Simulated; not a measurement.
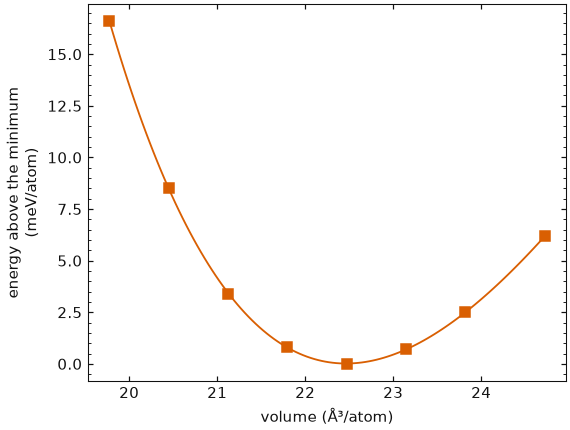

Plotted: energy above the minimum against volume.

Computed with an electronic-structure code: third-order Birch-Murnaghan fit to density functional energies at scaled volumes of the given relaxed cell, shape and atoms relaxed at each volume (as far as symmetry leaves them free); energies count from the fitted minimum; plane waves with PAW datasets, Γ-centred k mesh. Level: PBE with D3(BJ), no spin polarisation.

Q: For which of these solids was it computed?
A. S, R-3 (No. 148)
B. ZrSe₂, P-3m1 (No. 164)
C. FeS, P4/nmm (No. 129)

A: A, S: energy above the minimum from 0.0 meV/atom to 16.6 meV/atom, V0 22.46 Å³/atom, B0 11.5 GPa. The others give: FeS, energy above the minimum from 0.0 meV/atom to 38.9 meV/atom, V0 15.49 Å³/atom, B0 35.8 GPa; ZrSe₂, energy above the minimum from −0.1 meV/atom to 51.6 meV/atom, V0 24.32 Å³/atom, B0 31.6 GPa.

For FeS, limits of the calculation: no spin polarisation, a magnetic state may lie lower; pressure derivative unusual.

For S, limits of the calculation: odd k mesh can miss points on the zone edge.

For ZrSe₂, limits of the calculation: a crossing between the sampled k points may be missed; odd k mesh can miss points on the zone edge; pressure derivative unusual.

Wall-clock times with 3 to 6 atoms in the input, where recorded: PBE+D3(BJ) cell relaxation (3 runs), 18 to 52 s each; PBE+D3(BJ) fixed-volume relaxation (21 runs), 32 to 52 s each. They ran on one thread of AMD EPYC 9R45 (Zen 5) or Intel Xeon 6975P-C (Granite Rapids). This isn't a like-for-like benchmark. The hosts were shared with other jobs. The program was a development build.
